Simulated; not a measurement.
# TiTe (P6_3/mmc): a series of runs

One crystal, TiTe, is run at these levels: PBEsol; tasks: band structure, phonons.

All numbers are computed with an electronic-structure code; they aren't measurements. Logs are shortened: lines on timing, memory, paths and dates and some standing lists are left out, and cuts for length are marked.

### 1 The structure

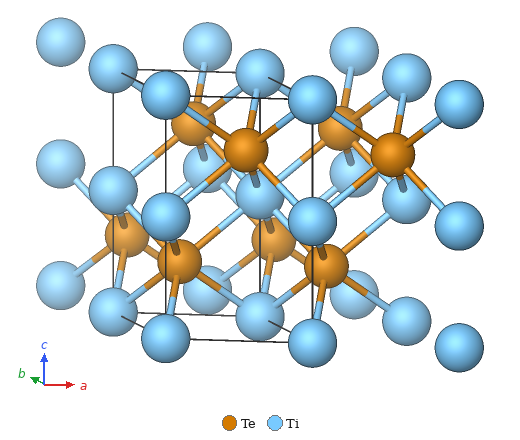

The structure, seen slightly off an axis (tellurium orange, titanium blue).

### 2 Band structure, PBEsol, spin-orbit coupling, no magnetisation

input.yaml

```yaml
crystal:
  lattice:
    - [3.842, 0.0, 0.0]
    - [-1.921, 3.3272696013, 0.0]
    - [0.0, 0.0, 6.403]
  atoms:
    - { symbol: Te, position: [0.6666666667, 0.3333333333, 0.75] }
    - { symbol: Te, position: [0.3333333333, 0.6666666667, 0.25] }
    - { symbol: Ti, position: [0.0, 0.0, 0.5] }
    - { symbol: Ti, position: [0.0, 0.0, 0.0] }
hamiltonian:
  xc: pbesol
  pseudopotentials: { kind: paw_fr }
magnetization:
  noncollinear: true
  spin_orbit: true
kpoints:
  mp_grid: { grid: [8, 8, 4] }
  band_path:
    path:
      - [[0.0, 0.0, 0.0], [0.5, 0.0, 0.0], [0.3333333333, 0.3333333333, 0.0], [0.0, 0.0, 0.0], [0.0, 0.0, 0.5], [0.5, 0.0, 0.5], [0.3333333333, 0.3333333333, 0.5], [0.0, 0.0, 0.5]]
      - [[0.5, 0.0, 0.5], [0.5, 0.0, 0.0]]
      - [[0.3333333333, 0.3333333333, 0.0], [0.3333333333, 0.3333333333, 0.5]]
    npoints: 14
scf:
  occupations: { method: fermi_dirac, width: 0.05 }
  n_extra_bands: 10
output:
  forces: true
  stress: true
  eigenvalues: true
  fatbands: false
  write_density: true
  write_potential: true
  elf: true
  volumetric_format: npy
```

Potentials or basis: built-in PAW.

The run is started by

```bash
$ dft run input.yaml --threads 2 --pin off --max-ram 5632MiB --backend cpu --events-out ev --progress --plain --runs-dir out
```

The program printed:

```text
Warning: RAYON_NUM_THREADS=2 ignored (pool sized by the plan → 2); use --threads N
scf.n_extra_bands = 10 over 56 filled bands (N_el = 56.0): the run solves 66 bands
Engine: dft, x86_64-unknown-linux-gnu
Pseudopotentials: kind: paw_fr
Pseudopotential: Te, paw_fr, valence charge 16, recommended cutoff 420 eV (normal), Te.paw#standard-fr
Pseudopotential: Ti, paw_fr, valence charge 12, recommended cutoff 420 eV (normal), Ti.paw#standard-fr
Functional definition: PBEsol
  exchange = pbesol_x
  correlation = pbesol_c
non-collinear run that drives no moment, with spin-orbit: no starting moment large enough to seed its density (crystal.atoms[].spin), no starting occupations that ask for one, no magnetisation constraint and no magnetic field, so the semilocal B_xc is pinned to zero
Crystal: 4 atoms, lattice volume = 81.852 Å³
Basis set: ecut = 420 eV, 1617 PW (Γ), exchange–correlation on 54×54×90 points (8 copies of the dense FFT grid, shifted against one another)
Bands: 66, of which v1, the nominal top of the filled ones, is band 56 counted from 1 (55 counted from 0)
Symmetry: 24 space group operations + 24 with time reversal
Magnetic group: BNS 194.264 (UNI 1494), of the structure as read, at distance tolerance 4.3e-5 Å
k-points: 30 of 256
Projection manifold: j_resolved (fully-relativistic pseudo-atomic orbitals)
Non-local potential: Te, projectors of the file, l = 0: 2, l = 1: 4, l = 2: 4, l = 3: 4
Non-local potential: Ti, projectors of the file, l = 0: 3, l = 1: 4, l = 2: 6, l = 3: 2
PAW form: soft (Blöchl's): semilocal exchange-correlation on the pseudo side does not see the compensation charge
PAW frozen core: Te, regenerated for the run's functional, and the local potential with it (the file was generated under x = pbe(κ = 0.804, μ = 0.2195149727645171), c = pbe(β = 0.06672455060314922))
PAW frozen core: Ti, regenerated for the run's functional, and the local potential with it (the file was generated under x = pbe(κ = 0.804, μ = 0.2195149727645171), c = pbe(β = 0.06672455060314922))
PAW one-centre angular grid: Te, 590 points (default); XC on 64 Gauss nodes
PAW one-centre angular grid: Ti, 590 points (default); XC on 96 Gauss nodes
Initial density: superposition of atomic densities (chi_scale 0.1, normalization cell, long waves kept (reshape's long-wave potential 0.00 eV rms))
Initial wavefunctions: pseudopotential atomic-orbital guess
Functional: x = pbesol(κ = 0.804, μ = 0.12345679012345678), c = pbesol(β = 0.046)
SCF iter   1: F=—  HF=-18760.434784 eV  |F-HF|=—  |Δ(HF+E_count)|=         —  Δρ=7.11e-2  dr2=7.88e0  dr2_m=0.00e0 (ungated)  ethr=3.10e-3  |M|=0.00e0 ∫|m|=0.00e0 μB  |m|>n=0.0e0 m-floor=0.0e0 τ_xc=0.0e0  β_m=0.30  ⟨swp⟩=6.4  Hψ=4565  notcnv=0
preconditioner: auto → Kerker (q_TF=auto, 2.561 Å⁻¹)  [metal: Δε(μ)=0.048 eV  Ē_g=5.298 eV  σ=0.050 eV  W_gap=0.23  n_scr=22 (ndim 8)  ℏωp=18.4 eV  f_vac=0.000  D(μ)=4.56/eV (n_scr^D=36)]
spin=Noncollinear: Kerker preconditioning applied to the charge; magnetization (m_x, m_y, m_z) channels mix plain (no charge-response kernel on spin).
SCF iter   2: F=—  HF=-18759.225058 eV  |F-HF|=—  |Δ(HF+E_count)|=    1.21e0  Δρ=3.22e-2  dr2=1.76e0  dr2_m=0.00e0 (ungated)  ethr=3.10e-3  |M|=0.00e0 ∫|m|=0.00e0 μB  |m|>n=0.0e0 m-floor=0.0e0 τ_xc=0.0e0  β_m=0.40  ⟨swp⟩=3.4  Hψ=1740  notcnv=0
SCF iter   3: F=—  HF=-18758.844524 eV  |F-HF|=—  |Δ(HF+E_count)|=   3.81e-1  Δρ=1.57e-2  dr2=3.09e-1  dr2_m=0.00e0 (ungated)  ethr=3.10e-3  |M|=0.00e0 ∫|m|=0.00e0 μB  |m|>n=0.0e0 m-floor=0.0e0 τ_xc=0.0e0  β_m=0.63  ⟨swp⟩=2.3  Hψ=1392  notcnv=0
SCF iter   4: F=—  HF=-18758.737328 eV  |F-HF|=—  |Δ(HF+E_count)|=   1.07e-1  Δρ=4.39e-3  dr2=1.73e-2  dr2_m=0.00e0 (ungated)  ethr=5.51e-4  |M|=0.00e0 ∫|m|=0.00e0 μB  |m|>n=0.0e0 m-floor=0.0e0 τ_xc=0.0e0  β_m=0.74  ⟨swp⟩=2.7  Hψ=1626  notcnv=0
SCF iter   5: F=—  HF=-18758.733362 eV  |F-HF|=—  |Δ(HF+E_count)|=   3.97e-3  Δρ=1.09e-3  dr2=1.42e-3  dr2_m=0.00e0 (ungated)  ethr=3.09e-5  |M|=0.00e0 ∫|m|=0.00e0 μB  |m|>n=0.0e0 m-floor=0.0e0 τ_xc=0.0e0  β_m=0.85  ⟨swp⟩=2.4  Hψ=1596  notcnv=0
SCF iter   6: F=—  HF=-18758.733383 eV  |F-HF|=—  |Δ(HF+E_count)|=   2.09e-5  Δρ=6.09e-4  dr2=4.42e-4  dr2_m=0.00e0 (ungated)  ethr=2.53e-6  |M|=0.00e0 ∫|m|=0.00e0 μB  |m|>n=0.0e0 m-floor=0.0e0 τ_xc=0.0e0  β_m=0.93  ⟨swp⟩=2.0  Hψ=1299  notcnv=0
SCF iter   7: F=—  HF=-18758.733315 eV  |F-HF|=—  |Δ(HF+E_count)|=   6.75e-5  Δρ=1.00e-4  dr2=9.26e-6  dr2_m=0.00e0 (ungated)  ethr=7.89e-7  |M|=0.00e0 ∫|m|=0.00e0 μB  |m|>n=0.0e0 m-floor=0.0e0 τ_xc=0.0e0  β_m=0.96  ⟨swp⟩=2.0  Hψ=1237  notcnv=0
SCF iter   8: F=—  HF=-18758.733313 eV  |F-HF|=—  |Δ(HF+E_count)|=   1.58e-6  Δρ=4.20e-5  dr2=1.54e-6  dr2_m=0.00e0 (ungated)  ethr=1.65e-8  |M|=0.00e0 ∫|m|=0.00e0 μB  |m|>n=0.0e0 m-floor=0.0e0 τ_xc=0.0e0  β_m=0.93  ⟨swp⟩=2.7  Hψ=1763  notcnv=0
SCF iter   9: F=-18758.733313 eV  HF=-18758.733313 eV  |F-HF|=2.22e-8  |Δ(HF+E_count)|=   3.74e-7  Δρ=6.62e-6  dr2=4.36e-8  dr2_m=0.00e0 (ungated)  ethr=1.79e-10  |M|=0.00e0 ∫|m|=0.00e0 μB  |m|>n=0.0e0 m-floor=0.0e0 τ_xc=0.0e0  ⟨swp⟩=8.5  Hψ=6815  notcnv=0
SCF 1 converged in 9 iterations: F = -18758.733313 eV  dr2 = 4.36e-8
NSCF: frozen V_eff on 129 k-points
SCF converged after 9 iterations
Magnetization: |M| = 0.0000 μB,  M = (+0.0000, +0.0000, +0.0000) μB
Absolute magnetization: 0.0000 μB (∫|m|)
  site 0: m = (+0.0000, +0.0000, +0.0000) μB, |m| = 0.0000 μB  (R = 1.13 Å)
  site 1: m = (+0.0000, +0.0000, +0.0000) μB, |m| = 0.0000 μB  (R = 1.13 Å)
  site 2: m = (+0.0000, +0.0000, +0.0000) μB, |m| = 0.0000 μB  (R = 1.13 Å)
  site 3: m = (+0.0000, +0.0000, +0.0000) μB, |m| = 0.0000 μB  (R = 1.13 Å)
Free energy (F): -18758.733313 eV
Harris-Foulkes:  -18758.733313 eV  (|F-HF|=2.22e-8)
Internal energy: -18758.698561 eV  (E = F + TS)
E sigma→0 (E₀):  -18758.715937 eV
Entropy (-TS):   -0.034752 eV (-8.688 meV/atom)
Fermi energy:    14.518579 eV
--- Per-component energies (eV) ---
  E_band       = -675.264662
  E_kinetic    = 916.897478
  E_local      = -3579.467639  (includes V_loc(G=0)·N_el)
  E_nonlocal   = -590.435521
  E_hartree    = 2071.951657
  E_xc         = -444.639259
  E_vxc        = -457.438661  (∫ρ·V_xc dr)
  E_paw        = -11225.112934  (= ΣΔE_a)
  E_vpaw       = -1108.729264  (= ΣTr[D̂ρ^β])
  E_aug_tail   = -0.000194  (compensation charges beyond the density's cutoff)
  E_ewald      = -5908.928768
  E_core_change = 1.036619  (= ΣΔE_core)
  E_smearing   = -0.034752  (= −TS)
  E_closure    = -0.000000  (closes the sum)
  Σ components = -18758.733313   (vs F -18758.733313, Δ=0.00e0)
--- Forces (eV/Å), atoms counted from 1 ---
  atom   1  Te    -0.00000000    -0.00000000     0.00000000
  atom   2  Te    -0.00000000     0.00000000    -0.00000000
  atom   3  Ti     0.00000000    -0.00000000    -0.00000000
  atom   4  Ti     0.00000000    -0.00000000    -0.00000000
  max |Σ_I F_I| component: 4.63e-18 eV/Å
--- Stress (GPa, compression-positive) ---
        1.525443      -0.000000       0.000000
        0.000000       1.525443       0.000000
        0.000000       0.000000       7.209205
  P = ⅓ Tr σ = 3.4200 GPa (34.200 kbar)
--- Band table (eV; the first three rows and the last of 30) ---
  k-point 0: bands = ["-42.5408", "-42.5408", "-42.5264", "-42.5264", "-23.9844", "-23.9844", "-23.9838", "-23.9838", "-23.9784", "-23.9784", "-23.9751", "-23.9751", "-22.5278", "-22.5278", "-22.5247", "-22.5247", "-22.5161", "-22.5161", "-22.5153", "-22.5153", "-22.5141", "-22.5141", "-22.5060", "-22.5060", "-19.4072", "-19.4072", "-19.3733", "-19.3733", "-18.7736", "-18.7736", "-18.7660", "-18.7660", "-18.7520", "-18.7520", "-18.6440", "-18.6440", "0.4527", "0.4527", "2.2090", "2.2090", "7.3370", "7.3370", "10.5884", "10.5884", "10.9628", "10.9628", "12.8182", "12.8182", "12.8358", "12.8358", "13.8683", "13.8683", "13.9393", "13.9393", "13.9545", "13.9545", "13.9975", "13.9975", "14.0857", "14.0857", "14.1021", "14.1021", "15.4624", "15.4624", "15.4802", "15.4802"]
  k-point 1: bands = ["-42.5387", "-42.5387", "-42.5285", "-42.5285", "-23.9843", "-23.9843", "-23.9839", "-23.9839", "-23.9780", "-23.9780", "-23.9756", "-23.9756", "-22.5273", "-22.5273", "-22.5252", "-22.5252", "-22.5171", "-22.5171", "-22.5167", "-22.5167", "-22.5113", "-22.5113", "-22.5064", "-22.5064", "-19.4010", "-19.4010", "-19.3771", "-19.3771", "-18.7704", "-18.7704", "-18.7552", "-18.7552", "-18.7497", "-18.7497", "-18.6634", "-18.6634", "0.6422", "0.6422", "1.8434", "1.8434", "8.0362", "8.0362", "10.8016", "10.8016", "11.1751", "11.1751", "11.5072", "11.5072", "12.4296", "12.4296", "12.7893", "12.7893", "13.9394", "13.9394", "14.0847", "14.0847", "14.0980", "14.0980", "14.7754", "14.7754", "14.8334", "14.8334", "15.6772", "15.6772", "15.8900", "15.8900"]
  k-point 2: bands = ["-42.5336", "-42.5336", "-42.5336", "-42.5336", "-23.9841", "-23.9841", "-23.9841", "-23.9841", "-23.9768", "-23.9768", "-23.9768", "-23.9768", "-22.5262", "-22.5262", "-22.5262", "-22.5262", "-22.5175", "-22.5175", "-22.5175", "-22.5175", "-22.5082", "-22.5082", "-22.5082", "-22.5082", "-19.3879", "-19.3879", "-19.3879", "-19.3879", "-18.7628", "-18.7628", "-18.7628", "-18.7628", "-18.7081", "-18.7081", "-18.7081", "-18.7081", "1.1659", "1.1659", "1.1659", "1.1659", "9.6618", "9.6618", "9.6618", "9.6618", "11.4313", "11.4313", "11.4313", "11.4313", "11.7986", "11.7986", "11.7986", "11.7986", "14.4686", "14.4686", "14.4686", "14.4686", "14.4712", "14.4712", "14.4712", "14.4712", "14.8023", "14.8023", "14.8023", "14.8023", "16.9183", "16.9183"]
  k-point 29: bands = ["-42.5310", "-42.5310", "-42.5310", "-42.5310", "-23.9846", "-23.9846", "-23.9838", "-23.9838", "-23.9729", "-23.9729", "-23.9721", "-23.9721", "-22.5322", "-22.5322", "-22.5263", "-22.5263", "-22.5143", "-22.5143", "-22.5112", "-22.5112", "-22.5037", "-22.5037", "-22.5014", "-22.5014", "-19.4092", "-19.4092", "-19.4019", "-19.4019", "-18.7999", "-18.7999", "-18.7938", "-18.7938", "-18.7027", "-18.7027", "-18.7020", "-18.7020", "2.4140", "2.4140", "2.4205", "2.4205", "8.3368", "8.3368", "8.4368", "8.4368", "9.4327", "9.4327", "9.6579", "9.6579", "10.7201", "10.7201", "10.8229", "10.8229", "14.1271", "14.1271", "14.1284", "14.1284", "15.0482", "15.0482", "15.0637", "15.0637", "15.5510", "15.5510", "15.5590", "15.5590", "15.9738", "15.9738"]
```

It took 1.7 min on 2 threads of Intel Xeon at 2.50GHz (Skylake/Cascade Lake), shared host; peak memory 1.1 GiB.

What came out:

- Free energy: -18758.7333 eV
- Pressure: 3.4 GPa
- Band gap on the k mesh: none (metal or under the smearing width)

Levels at the corners of the path, in eV from the Fermi level:
```tsv
point	band 52	band 53	band 54	band 55	band 56	band 57	band 58	band 59	band 60	band 61
Γ	-0.65	-0.58	-0.58	-0.56	-0.56	-0.52	-0.52	-0.43	-0.43	-0.42
M	-3.00	-1.93	-1.93	-0.09	-0.09	0.55	0.55	0.70	0.70	0.82
K	-3.92	-0.16	-0.16	0.38	0.38	0.42	0.42	0.44	0.44	0.46
Γ	-0.65	-0.58	-0.58	-0.56	-0.56	-0.52	-0.52	-0.43	-0.43	-0.42
A	-2.72	-0.05	-0.05	-0.05	-0.05	-0.05	-0.05	-0.05	-0.05	0.28
L	-3.38	-0.93	-0.93	-0.93	-0.93	0.84	0.84	0.84	0.84	1.07
H	-3.71	-0.30	-0.30	-0.30	-0.30	0.43	0.43	0.44	0.44	1.24
A	-2.72	-0.05	-0.05	-0.05	-0.05	-0.05	-0.05	-0.05	-0.05	0.28
L	-3.38	-0.93	-0.93	-0.93	-0.93	0.84	0.84	0.84	0.84	1.07
M	-3.00	-1.93	-1.93	-0.09	-0.09	0.55	0.55	0.70	0.70	0.82
K	-3.92	-0.16	-0.16	0.38	0.38	0.42	0.42	0.44	0.44	0.46
H	-3.71	-0.30	-0.30	-0.30	-0.30	0.43	0.43	0.44	0.44	1.24
```

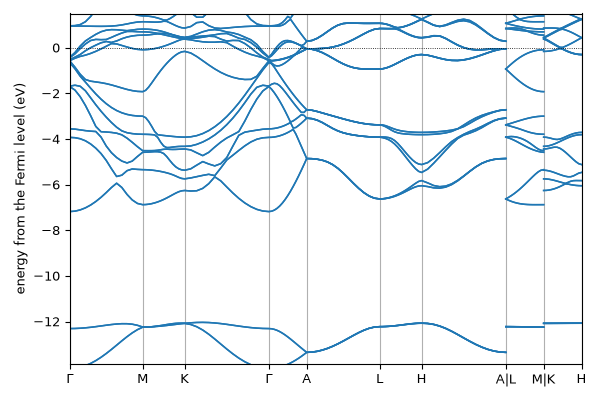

Bands along the path. Deeper bands lie below the picture.

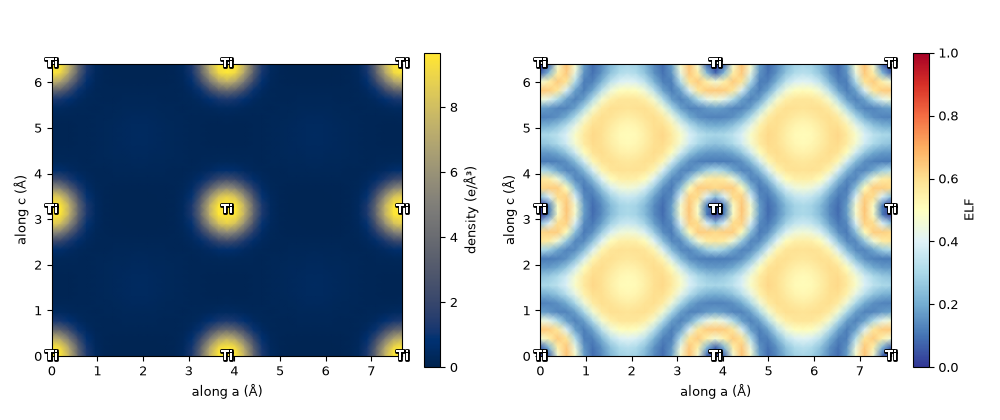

Density (left) and ELF (right) in the ac plane at y = 0.000 (fractional), which holds Ti. Only atoms in the plane are labelled. Both are smooth PAW fields of the valence electrons: close to the nuclei they are not physical.

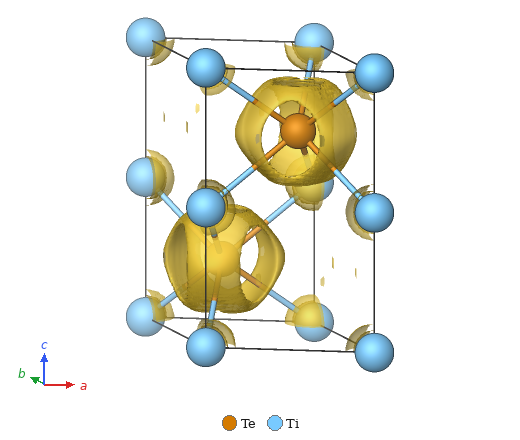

Surface of ELF = 0.61, just under the lower of the main maxima, in one cell; it is cut at the cell's faces.

ELF peaks at 0.67 beside Te, off the lines to its neighbours, 1.2 Å from Te.

(Part 1 of 2 ends here.)
